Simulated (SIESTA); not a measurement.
**Energy of CrBrO along an even scaling of the cell**

System: CrBrO (Pmmn, 6 atoms in the cell).
Method: Kohn-Sham DFT of a periodic cell, LDA, PseudoDojo 0.4 standard, converted to PSML, spin-polarised (SIESTA 5.4.2).

The 7 runs differ only in the geometry, by an even scaling of the cell at fixed fractional positions. The structure derives from an entry of the Crystallography Open Database.

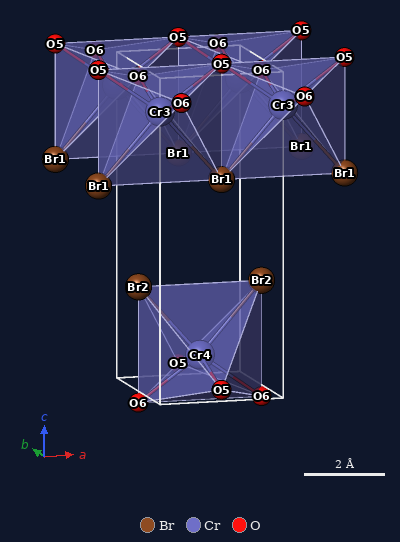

Figure 1. The structure of run 4 (polyhedral view of the cell of the calculation, seen slightly off an axis; polyhedra are completed across the faces of the cell; atoms are numbered from 1 in the order of the input). An atom can appear more than once, as a periodic image.

## Input of run 4
```
SystemName                      CrBrO
SystemLabel                     CrBrO
NumberOfSpecies                 3
NumberOfAtoms                   6
%block ChemicalSpeciesLabel
  1  35 Br
  2  24 Cr
  3   8 O
%endblock ChemicalSpeciesLabel

LatticeConstant                 1.0 Ang
%block LatticeVectors
     3.2320000000     0.0000000000     0.0000000000
     0.0000000000     3.8630000000     0.0000000000
     0.0000000000     0.0000000000     8.3600000000
%endblock LatticeVectors
AtomicCoordinatesFormat         Fractional
%block AtomicCoordinatesAndAtomicSpecies
     0.5000000000     0.0000000000     0.6800000000  1  Br
     0.0000000000     0.5000000000     0.3200000000  1  Br
     0.0000000000     0.0000000000     0.8980000000  2  Cr
     0.5000000000     0.5000000000     0.1020000000  2  Cr
     0.5000000000     0.0000000000     0.0350000000  3  O
     0.0000000000     0.5000000000     0.9650000000  3  O
%endblock AtomicCoordinatesAndAtomicSpecies

%block kgrid.MonkhorstPack
    6   0   0  0.0
    0   5   0  0.0
    0   0   3  0.0
%endblock kgrid.MonkhorstPack
XC.Functional                   LDA
XC.Authors                      PW92
PAO.BasisSize                   DZP
PAO.EnergyShift                 0.003 Ry
Mesh.Cutoff                     800 Ry
Spin                            polarized
%block DM.InitSpin
    1   0.000
    2   0.000
    3   3.000
    4   3.000
    5   0.000
    6   0.000
%endblock DM.InitSpin
OccupationFunction              FD
ElectronicTemperature           0.05 eV
MaxSCFIterations                200
SCF.MustConverge                false
SCF.Mixer.Method                Pulay
SCF.Mixer.Weight                0.1
SCF.Mixer.History               10
SCF.DM.Tolerance                5.0e-05
SCF.H.Tolerance                 1.0e-03 eV
WriteForces                     true
Charge.Mulliken                 end
%block PAO.Basis
  Cr 5
  n=3 0 2
    2.896 0.000
  n=4 0 2
    8.582 0.000
  n=3 1 2
    3.280 0.000
  n=4 1 1
    8.582
  n=3 2 2
    6.330 0.000
%endblock PAO.Basis
```

Command:
```bash
siesta CrBrO.fdf > CrBrO.out 2>&1
```

Run 2 differs from it as follows:
```diff
-     3.2320000000     0.0000000000     0.0000000000
-     0.0000000000     3.8630000000     0.0000000000
-     0.0000000000     0.0000000000     8.3600000000
+     3.1883189697     0.0000000000     0.0000000000
+     0.0000000000     3.8107908973     0.0000000000
+     0.0000000000     0.0000000000     8.2470131766
```

## Results, with one run withheld

```tsv
run	volume per atom (Å³)	free energy per atom, from the lowest run given (meV)	pressure (GPa)
1	16.352	13.49	5.95
2	16.700	?	?
3	17.048	0.00	0.46
4	17.396	1.57	−1.85
5	17.744	7.88	−3.93
6	18.092	18.45	−5.77
7	18.440	32.80	−7.41
```

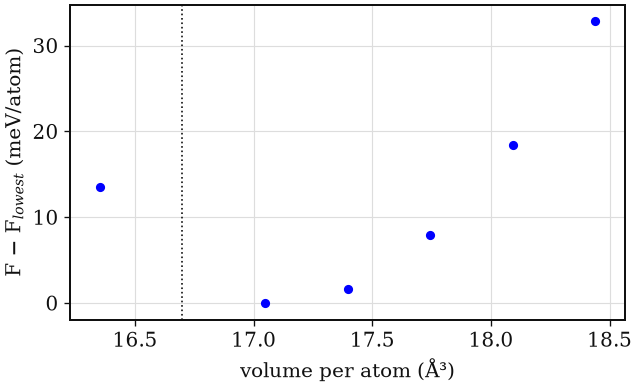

Figure 2. Free energy per atom of the runs given; the dotted line marks run 2.

What should run 2 give?

A cubic polynomial in V^(−2/3) (the Birch–Murnaghan form), fitted to the 6 runs given, misses them by under 0.01 meV per atom. With x = V^(−2/3) − 0.14842 Å⁻², it reads F = 2.8091 − 2681.4 x + 6.1683e+05 x² + 1.2132e+06 x³ (meV per atom). At run 2 it gives 3.76 meV per atom, and the run itself gives 3.76. The slope of the fit gives a pressure −dF/dV of 3.05 GPa there, and the run prints 3.06 GPa. The fit has its minimum at 17.114 Å³ per atom, where V d²F/dV² gives 118 GPa. Cell shape and fractional positions are held, so this is the stiffness under even scaling; the relaxed bulk modulus wasn't computed and can be far lower in a crystal of layers, chains or molecules like this one.

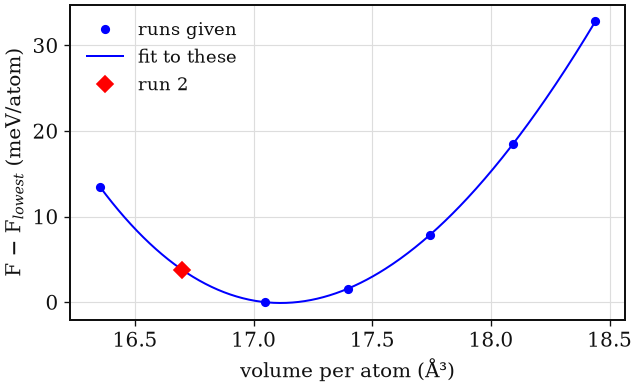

Figure 3. The fit and the withheld run.

## Some lines of the output (run 2)
```
[...]
outcell: Cell volume (Ang**3)        :    100.2013
stepf: Fermi-Dirac step function
siesta: Etot    =     -6570.734386
siesta: FreeEng =     -6570.759838
        iscf     Eharris(eV)        E_KS(eV)     FreeEng(eV)     dDmax    Ef(eV) dHmax(eV)
siesta: E_KS(eV) =            -6599.5291
siesta: E_KS - E_eggbox =     -6599.5291
siesta: Etot    =     -6599.529112
siesta: FreeEng =     -6599.532817
siesta:         Fermi =      -4.571353
siesta: Cell volume =        100.201350 Ang**3
    Orbital volume contribution        =           4.505501 eV
```

Notes: Points of doubt noted for this run: mulliken charges of long orbitals. With a small basis of atomic orbitals these values can differ much from converged plane-wave results.

Cost: 7 timed runs behind this (LDA single point; inputs of 6 atoms) needed 2.9 to 3.2 min of wall time each (median 3.1 min), on one thread of Intel Xeon Platinum 8488C (Sapphire Rapids). Launch command of the longest: `siesta < CrBrO.fdf > CrBrO.out 2>&1`. The hosts were shared with other jobs, which can slow a run.
